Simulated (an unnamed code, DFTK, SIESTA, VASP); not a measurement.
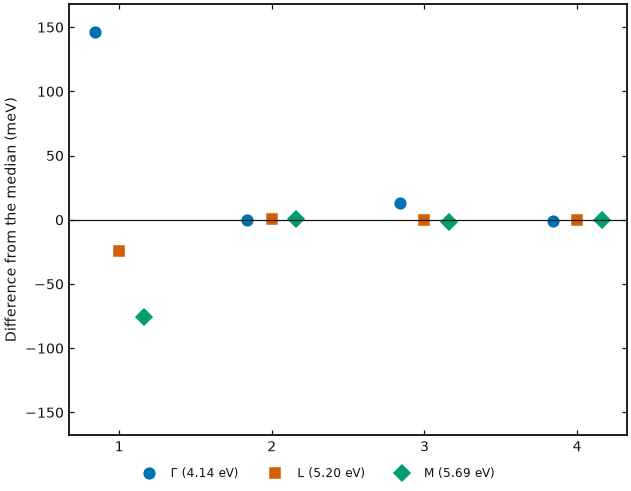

Lowest conduction level at each named k point, counted from the valence-band top at Γ, for wurtzite AlN, space group P6_3mc (No. 186), 4 atoms in the cell; a = 3.113 Å, c = 4.981 Å (hexagonal axes). Four programs ran PBEsol (no spin polarisation, no spin-orbit coupling) on the same cell and 10×10×6 k mesh. The plot shows each result less the median of the plane-wave runs, which the legend gives.

**The programs are the unnamed code, DFTK, SIESTA and VASP. Which number lies farthest out, and which program is it likely to be?**

Number 1, off by +146 meV at Γ; it is SIESTA (local basis). The numbers: 1 SIESTA; 2 the unnamed code; 3 VASP; 4 DFTK.

The plane-wave programs (unnamed code, VASP and DFTK) agree within 15 meV at these points. SIESTA departs by up to +146 meV (at Γ).

```
program         kind  valence electrons  Γ (eV)  L (eV)  M (eV)
 SIESTA  local basis                 16   4.283   5.175   5.617
 unnamed  plane waves                 16   4.137   5.200   5.694
   VASP  plane waves                 16   4.150   5.199   5.691
   DFTK  plane waves                 16   4.136   5.199   5.693
```

Settings. PseudoDojo 0.4 standard (PBEsol files), DZP (energy shift 0.003 Ry) basis, Fermi-Dirac smearing of 0.05 eV (SIESTA 5.4.2). PseudoDojo stringent (PBEsol files), 1143 eV cutoff, Fermi-Dirac smearing of 0.05 eV (unnamed code). VASP PAW PBE potentials, release 64 (Al, N), 520 eV cutoff, Fermi-Dirac smearing of 0.05 eV (VASP 6.6.1). dojo.nc.sr.pbesol.v0_4_1.standard.upf (PBEsol), 1143 eV cutoff, Fermi-Dirac smearing of 0.05 eV (DFTK 0.8.2).

LDA, GGA and most meta-GGA functionals understate gaps. VASP: the PAW data sets were made with another functional. SIESTA: the basis of atomic orbitals isn't converged, which shifts gaps and empty levels.

How long it took:

|  | unnamed code | DFTK | SIESTA | VASP |
| --- | --- | --- | --- | --- |
| wall time | 11 s | – | – | – |
| run on | 2 threads | 1 thread | 1 thread | 1 core |
| processor | Arm Neoverse V2 | Intel Xeon 6975P-C (Granite Rapids) | Intel Xeon Platinum 8488C (Sapphire Rapids) | Intel Xeon 6975P-C (Granite Rapids) |
| launch command | `dft run input.yaml --threads 2 --pin off --max-ram 5120MiB --backend cpu --events-out ev --progress --plain --runs-dir out` | `julia --threads=1 run.jl` | `siesta < AlN.fdf > AlN.out 2>&1` | `mpirun -np 1 vasp_std > vasp.out` |

Each time is that of a single run on a host shared with other jobs, which can slow it. A run may also have computed things that aren't shown. The unnamed code was a development build.
